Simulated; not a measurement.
Here is a crystal structure:

```
In Ga As
1.0
     4.28037    0.00000    0.00000
     0.00000    4.28037    0.00000
     0.00000    0.00000   18.12013
In Ga As
4 2 6
Direct
  0.00000 0.00000 0.33676
  0.50000 0.50000 0.16324
  0.50000 0.50000 0.83676
  0.00000 0.00000 0.66324
  0.00000 0.00000 0.00000
  0.50000 0.50000 0.50000
  0.50000 0.00000 0.25000
  0.00000 0.50000 0.07547
  0.00000 0.50000 0.42453
  0.00000 0.50000 0.75000
  0.50000 0.00000 0.57547
  0.50000 0.00000 0.92453
```

Question: What does this file describe?

Answer: Formula: In₂GaAs₃. Space group I-4m2 (No. 119), lattice body-centred tetragonal. In the cell are 4 In, 2 Ga, 6 As, which makes 2 formula units. Each In atom has four As in a tetrahedral arrangement at 2.66 to 2.67 Å around it. Ga is coordinated by four As in a tetrahedral arrangement at 2.54 Å. As takes two kinds of site: 2d with four In in a tetrahedral arrangement at 2.66 Å; 4f with two In and two Ga in a tetrahedral arrangement (2.67 Å to In, 2.54 Å to Ga). The bonds build a three-dimensional framework.

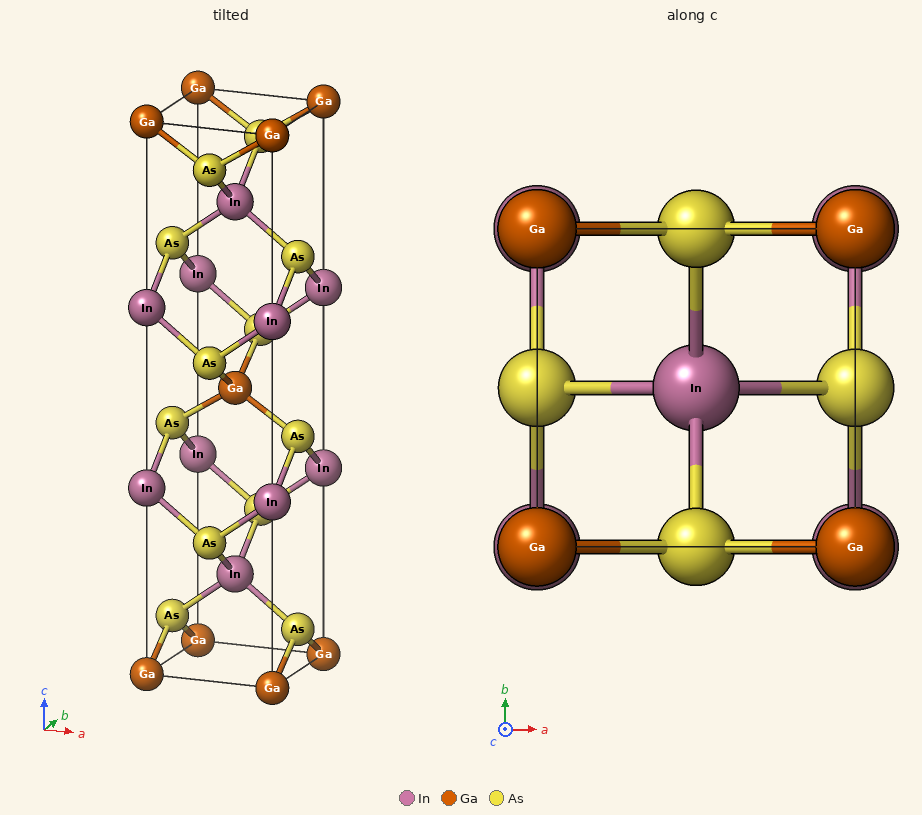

Structure drawing (ball-and-stick), viewed slightly off an axis and along the c axis. Atoms at the boundary of the conventional unit cell (the box) are drawn once for each face, edge or corner they touch.

The structure comes from a structure listed in the Materials Project. Earlier steps of the study, as a rule a relaxation of our own, may have changed the cell and positions, so they can lie some per cent off the listed ones. It was run through an electronic-structure code as a DFT input.

At this level of theory the run's own cell isn't at rest (stretched, at -4 GPa), so its distances can differ from those at equilibrium, the more so the softer the solid.

The LDA single point behind this (6 atoms in its input) took 2.3 min on one thread of Intel Xeon at 2.7 GHz, with a peak memory of 1.1 GiB. Launch command: `dft run input.yaml --threads 1 --pin off --max-ram 2560MiB --backend cpu --events-out ev --progress --plain --runs-dir out`. The host was shared, so the time is rough. The program was a development build.
